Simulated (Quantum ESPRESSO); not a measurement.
# TiP (P6_3/mmc) in Quantum ESPRESSO: equation of state

How stiff is TiP in PBE, and what volume does it want? The cell is scaled to several volumes.

All numbers are computed with Quantum ESPRESSO 7.5; they aren't measurements. Logs are shortened: lines on timing, memory, paths and dates and some standing lists are left out, and cuts for length are marked.

### 1 Starting point

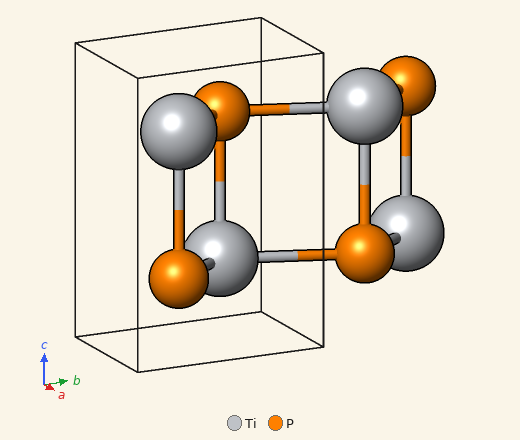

The structure, seen slightly off an axis (titanium light grey, phosphorus orange).

The cell comes from a database or a generator and needn't be the stable form of this composition.

### 2 Single point, PBE, 17.77 Å³/atom

pw.in reads:

```
&CONTROL
  calculation = 'scf'
  prefix = 'pwscf'
  outdir = './tmp'
  pseudo_dir = './pseudo'
  tprnfor = .true.
  tstress = .true.
  disk_io = 'nowf'
/
&SYSTEM
  ibrav = 0
  nat = 4
  ntyp = 2
  ecutwfc = 55
  ecutrho = 440
  nbnd = 25
  occupations = 'smearing'
  smearing = 'fd'
  degauss = 0.00367493
/
&ELECTRONS
  conv_thr = 8d-10
  electron_maxstep = 120
  mixing_beta = 0.5
/
ATOMIC_SPECIES
Ti    47.8670 ti_pbe_v1.4.uspp.F.UPF
P     30.9738 P.pbe-n-rrkjus_psl.1.0.0.UPF
CELL_PARAMETERS angstrom
   4.1474795839    0.0000000000    0.0000000000
  -2.0737397919    3.5918226813    0.0000000000
   0.0000000000    0.0000000000    4.7714894870
ATOMIC_POSITIONS crystal
Ti     0.3333333333    0.6666666667    0.2500000000
Ti     0.6666666667    0.3333333333    0.7500000000
P      0.6666666667    0.3333333333    0.2500000000
P      0.3333333333    0.6666666667    0.7500000000
K_POINTS automatic
7 7 6 0 0 0
```

Potentials or basis: SSSP 1.3 efficiency PBE.

The run is started by

```console
$ OMP_NUM_THREADS=1 pw.x -in pw.in > pw.out
```

pw.out:

```text
This program is part of the open-source Quantum ESPRESSO suite
     for quantum simulation of materials; please cite
         "P. Giannozzi et al., J. Phys.:Condens. Matter 21 395502 (2009);
         "P. Giannozzi et al., J. Phys.:Condens. Matter 29 465901 (2017);
         "P. Giannozzi et al., J. Chem. Phys. 152 154105 (2020);
     in publications or presentations arising from this work. More details at

     Message from routine setup:
     using ibrav=0 with symmetry is DISCOURAGED, use correct ibrav instead

     G-vector sticks info
     --------------------
     sticks:   dense  smooth     PW     G-vecs:    dense   smooth      PW
     Sum        1879     931    265                74707    26461    4091

     Using Slab Decomposition

     bravais-lattice index     =            0
     lattice parameter (alat)  =       7.8376  a.u.
     unit-cell volume          =     479.6779 (a.u.)^3
     number of atoms/cell      =            4
     number of atomic types    =            2
     number of electrons       =        34.00
     number of Kohn-Sham states=           25
     kinetic-energy cutoff     =      55.0000  Ry
     charge density cutoff     =     440.0000  Ry
     scf convergence threshold =      8.0E-10
     mixing beta               =       0.5000
     number of iterations used =            8  plain     mixing
     Exchange-correlation= PBE
                           (   1   4   3   4   0   0   0)

     celldm(1)=   7.837601  celldm(2)=   0.000000  celldm(3)=   0.000000
     celldm(4)=   0.000000  celldm(5)=   0.000000  celldm(6)=   0.000000

     crystal axes: (cart. coord. in units of alat)
               a(1) = (   1.000000   0.000000   0.000000 )
               a(2) = (  -0.500000   0.866025   0.000000 )
               a(3) = (   0.000000   0.000000   1.150455 )

     reciprocal axes: (cart. coord. in units 2 pi/alat)
               b(1) = (  1.000000  0.577350 -0.000000 )
               b(2) = (  0.000000  1.154701  0.000000 )
               b(3) = (  0.000000 -0.000000  0.869221 )

     PseudoPot. # 1 for Ti read from file:
     ti_pbe_v1.4.uspp.F.UPF
     Pseudo is Ultrasoft + core correction, Zval = 12.0
     Generated by new atomic code, or converted to UPF format
     Using radial grid of  851 points,  6 beta functions with:
                l(1) =   0
                l(2) =   0
                l(3) =   1
                l(4) =   1
                l(5) =   2
                l(6) =   2
     Q(r) pseudized with  6 coefficients,  rinner =    1.000   1.000   1.000
                                                       1.000   1.000

     PseudoPot. # 2 for P  read from file:
     P.pbe-n-rrkjus_psl.1.0.0.UPF
     Pseudo is Ultrasoft + core correction, Zval =  5.0
     Generated using "atomic" code by A. Dal Corso  v.5.1
     Using radial grid of 1147 points,  6 beta functions with:
                l(1) =   0
                l(2) =   0
                l(3) =   1
                l(4) =   1
                l(5) =   2
                l(6) =   2
     Q(r) pseudized with 0 coefficients

     atomic species   valence    mass     pseudopotential
     Ti               12.00    47.86700     Ti( 1.00)
     P                 5.00    30.97380     P ( 1.00)

     24 Sym. Ops., with inversion, found (12 have fractional translation)

   Cartesian axes

     site n.     atom                  positions (alat units)
         1        Ti     tau(   1) = (  -0.0000000   0.5773503   0.2876138  )
         2        Ti     tau(   2) = (   0.5000000   0.2886751   0.8628414  )
         3        P      tau(   3) = (   0.5000000   0.2886751   0.2876138  )
         4        P      tau(   4) = (  -0.0000000   0.5773503   0.8628414  )

     number of k points=    32  Fermi-Dirac smearing, width (Ry)=  0.0037
                       cart. coord. in units 2pi/alat
        k(    1) = (   0.0000000   0.0000000   0.0000000), wk =   0.0068027
        k(    2) = (   0.0000000   0.0000000   0.1448702), wk =   0.0136054
        k(    3) = (   0.0000000   0.0000000   0.2897404), wk =   0.0136054
        k(    4) = (   0.0000000   0.0000000  -0.4346106), wk =   0.0068027
        k(    5) = (   0.0000000   0.1649572   0.0000000), wk =   0.0408163
        k(    6) = (   0.0000000   0.1649572   0.1448702), wk =   0.0816327
[... 24 lines left out ...]
        k(   31) = (   0.2857143   0.4948717   0.2897404), wk =   0.0816327
        k(   32) = (   0.2857143   0.4948717  -0.4346106), wk =   0.0408163

     Dense  grid:    74707 G-vectors     FFT dimensions: (  54,  54,  64)

     Smooth grid:    26461 G-vectors     FFT dimensions: (  40,  40,  48)

     Check: negative core charge=   -0.000003

     Initial potential from superposition of free atoms

     starting charge      31.9996, renormalised to      34.0000

     negative rho (up, down):  2.445E-03 0.000E+00
     Starting wfcs are   28 randomized atomic wfcs

     Self-consistent Calculation

     iteration #  1     ecut=    55.00 Ry     beta= 0.50
     Davidson diagonalization with overlap
     ethr =  1.00E-02,  avg # of iterations =  4.2

     negative rho (up, down):  2.950E-03 0.000E+00

     total energy              =    -266.54245285 Ry
     estimated scf accuracy    <       0.79080811 Ry

     iteration #  2     ecut=    55.00 Ry     beta= 0.50
     Davidson diagonalization with overlap
     ethr =  2.33E-03,  avg # of iterations =  3.8

     negative rho (up, down):  1.389E-03 0.000E+00

     total energy              =    -266.69485875 Ry
     estimated scf accuracy    <       0.84928903 Ry

     iteration #  3     ecut=    55.00 Ry     beta= 0.50
     Davidson diagonalization with overlap
     ethr =  2.33E-03,  avg # of iterations =  2.5

     negative rho (up, down):  9.150E-04 0.000E+00

     total energy              =    -266.85234586 Ry
     estimated scf accuracy    <       0.01072213 Ry

     iteration #  4     ecut=    55.00 Ry     beta= 0.50
     Davidson diagonalization with overlap
     ethr =  3.15E-05,  avg # of iterations =  6.1

     negative rho (up, down):  9.166E-04 0.000E+00

     total energy              =    -266.85786957 Ry
     estimated scf accuracy    <       0.00269752 Ry

     iteration #  5     ecut=    55.00 Ry     beta= 0.50
     Davidson diagonalization with overlap
     ethr =  7.93E-06,  avg # of iterations =  2.2

     negative rho (up, down):  9.064E-04 0.000E+00

     total energy              =    -266.85791034 Ry
     estimated scf accuracy    <       0.00035529 Ry
[... 19 lines left out ...]
     iteration #  8     ecut=    55.00 Ry     beta= 0.50
     Davidson diagonalization with overlap
     ethr =  4.28E-09,  avg # of iterations =  4.2

     negative rho (up, down):  9.031E-04 0.000E+00

     total energy              =    -266.85804621 Ry
     estimated scf accuracy    <       0.00000004 Ry

     iteration #  9     ecut=    55.00 Ry     beta= 0.50
     Davidson diagonalization with overlap
     ethr =  1.14E-10,  avg # of iterations =  4.5

     negative rho (up, down):  9.032E-04 0.000E+00

     total energy              =    -266.85804622 Ry
     estimated scf accuracy    <       0.00000005 Ry

     iteration # 10     ecut=    55.00 Ry     beta= 0.50
     Davidson diagonalization with overlap
     ethr =  1.14E-10,  avg # of iterations =  2.9

     negative rho (up, down):  9.032E-04 0.000E+00

     total energy              =    -266.85804623 Ry
     estimated scf accuracy    <          2.0E-09 Ry

     iteration # 11     ecut=    55.00 Ry     beta= 0.50
     Davidson diagonalization with overlap
     ethr =  5.78E-12,  avg # of iterations =  2.3

     negative rho (up, down):  9.032E-04 0.000E+00

     End of self-consistent calculation

          k = 0.0000 0.0000 0.0000 (  3309 PWs)   bands (ev):

   -46.5562 -46.5338 -22.9026 -22.9026 -22.8992 -22.8465 -22.8465 -22.7618
    -1.7510   0.4987   6.3210   6.9506   6.9506   7.5527   7.5527   9.9023
     9.9023  10.4809  11.3244  11.9893  11.9893  13.5666  14.1438  14.1438
    15.0442

          k = 0.0000 0.0000 0.1449 (  3315 PWs)   bands (ev):

   -46.5547 -46.5353 -22.8989 -22.8989 -22.8916 -22.8503 -22.8503 -22.7727
    -1.5778   0.4269   6.1368   6.9191   6.9191   7.3844   7.3844   9.3162
    10.2463  10.2463  11.9900  12.0881  12.0881  14.1600  14.1600  14.2516
    15.1955

          k = 0.0000 0.0000 0.2897 (  3291 PWs)   bands (ev):

   -46.5505 -46.5393 -22.8886 -22.8886 -22.8697 -22.8605 -22.8605 -22.8011
    -1.0999   0.1232   6.0551   6.8764   6.8764   7.1005   7.1005   7.7875
    10.9993  10.9993  12.1443  12.1443  12.6797  14.2394  14.3341  14.3341
    15.3984

          k = 0.0000 0.0000-0.4346 (  3334 PWs)   bands (ev):

   -46.5449 -46.5449 -22.8745 -22.8745 -22.8745 -22.8745 -22.8370 -22.8370
    -0.4535  -0.4535   6.6083   6.6083   6.9182   6.9182   6.9182   6.9182
    11.7524  11.7524  11.7524  11.7524  13.4347  13.4347  14.8445  14.8445
    14.8445

          k = 0.0000 0.1650 0.0000 (  3294 PWs)   bands (ev):

   -46.5550 -46.5346 -22.9053 -22.9048 -22.8929 -22.8521 -22.8456 -22.7676
    -1.5941   0.4972   6.4008   6.7720   6.9565   7.3923   7.8170   9.3890
     9.7748  10.6914  11.6888  12.1034  12.1444  13.1755  13.5338  13.5941
    14.7935

          k = 0.0000 0.1650 0.1449 (  3298 PWs)   bands (ev):

   -46.5536 -46.5360 -22.9094 -22.9013 -22.8781 -22.8580 -22.8496 -22.7752
    -1.4235   0.4481   6.0483   6.8750   6.9375   7.2395   7.5987   8.9492
    10.1532  10.4640  12.1681  12.1683  12.3158  13.2558  13.5846  14.1635
    14.8343

          k = 0.0000 0.1650 0.2897 (  3310 PWs)   bands (ev):

   -46.5498 -46.5396 -22.9059 -22.8903 -22.8736 -22.8605 -22.8518 -22.7954
    -0.9549   0.1988   5.7882   6.7086   6.9267   7.0648   7.2473   7.8433
    10.9280  10.9927  12.1265  12.1670  12.9535  13.4007  13.8526  14.5978
    14.8123
[... 143 lines left out ...]
   -46.5439 -46.5439 -22.9353 -22.9353 -22.8818 -22.8818 -22.7928 -22.7928
     0.3109   0.3109   5.0768   5.0768   7.0738   7.0738   7.8112   7.8112
    10.5108  10.5108  11.6400  11.6400  12.5835  12.5835  12.9051  12.9051
    15.6104

          k = 0.2857 0.4949 0.0000 (  3307 PWs)   bands (ev):

   -46.5461 -46.5420 -22.9251 -22.8988 -22.8850 -22.8443 -22.8417 -22.8163
    -0.4028   0.0492   6.0494   7.0731   7.2675   7.5415   7.7314   8.8431
     9.5582   9.7653  11.3092  11.5874  11.6914  12.5218  12.7028  12.7506
    13.3236

          k = 0.2857 0.4949 0.1449 (  3299 PWs)   bands (ev):

   -46.5458 -46.5422 -22.9199 -22.9131 -22.8993 -22.8497 -22.8262 -22.8058
    -0.2688   0.1456   6.0705   6.2598   6.7793   7.7104   8.0783   8.1582
     9.8279  10.2994  11.2311  11.5990  11.8225  12.5130  12.5995  12.6989
    14.0787

          k = 0.2857 0.4949 0.2897 (  3295 PWs)   bands (ev):

   -46.5449 -46.5429 -22.9310 -22.9230 -22.9043 -22.8644 -22.8037 -22.7925
     0.0585   0.3330   5.4202   5.6408   6.4684   7.3877   7.8621   8.0519
    10.0177  10.6563  11.4915  11.8597  12.1946  12.5502  12.6390  12.7536
    15.2984

          k = 0.2857 0.4949-0.4346 (  3282 PWs)   bands (ev):

   -46.5439 -46.5439 -22.9352 -22.9352 -22.8845 -22.8845 -22.7911 -22.7911
     0.3417   0.3417   5.1594   5.1594   6.8141   6.8141   7.9288   7.9288
    10.3329  10.3329  11.9073  11.9073  12.5449  12.5449  12.7379  12.7379
    15.9466

     the Fermi energy is    10.5264 ev

!    total energy              =    -266.85804623 Ry
     estimated scf accuracy    <          1.9E-11 Ry
     smearing contrib. (-TS)   =      -0.00203765 Ry
     internal energy E=F+TS    =    -266.85600859 Ry

     The total energy is F=E-TS. E is the sum of the following terms:
     one-electron contribution =    -114.85800508 Ry
     hartree contribution      =      68.67407509 Ry
     xc contribution           =     -45.17707182 Ry
     ewald contribution        =    -175.49500679 Ry

     convergence has been achieved in  11 iterations

     negative rho (up, down):  9.032E-04 0.000E+00

     Forces acting on atoms (cartesian axes, Ry/au):

     atom    1 type  1   force =    -0.00000000   -0.00000000    0.00000000
     atom    2 type  1   force =     0.00000000    0.00000000   -0.00000000
     atom    3 type  2   force =     0.00000000    0.00000000   -0.00000000
     atom    4 type  2   force =     0.00000000    0.00000000   -0.00000000

     Total force =     0.000000     Total SCF correction =     0.000000

     Computing stress (Cartesian axis) and pressure

     negative rho (up, down):  9.032E-04 0.000E+00
          total   stress  (Ry/bohr**3)                   (kbar)     P=       74.51
   0.00047874  -0.00000000   0.00000000           70.42       -0.00        0.00
  -0.00000000   0.00047874  -0.00000000           -0.00       70.42       -0.00
   0.00000000   0.00000000   0.00056197            0.00        0.00       82.67

=------------------------------------------------------------------------------=
   JOB DONE.
=------------------------------------------------------------------------------=
```

It took 41 s on 1 thread of Intel Xeon 6975P-C (Granite Rapids), shared host; peak memory 0.34 GiB.

What came out:

```yaml
Free_energy: -3630.7887 eV
Pressure: 7.5 GPa
Band_gap_on_the_k_mesh: none (metal or under the smearing width)
```

(Part 1 of 2 ends here.)
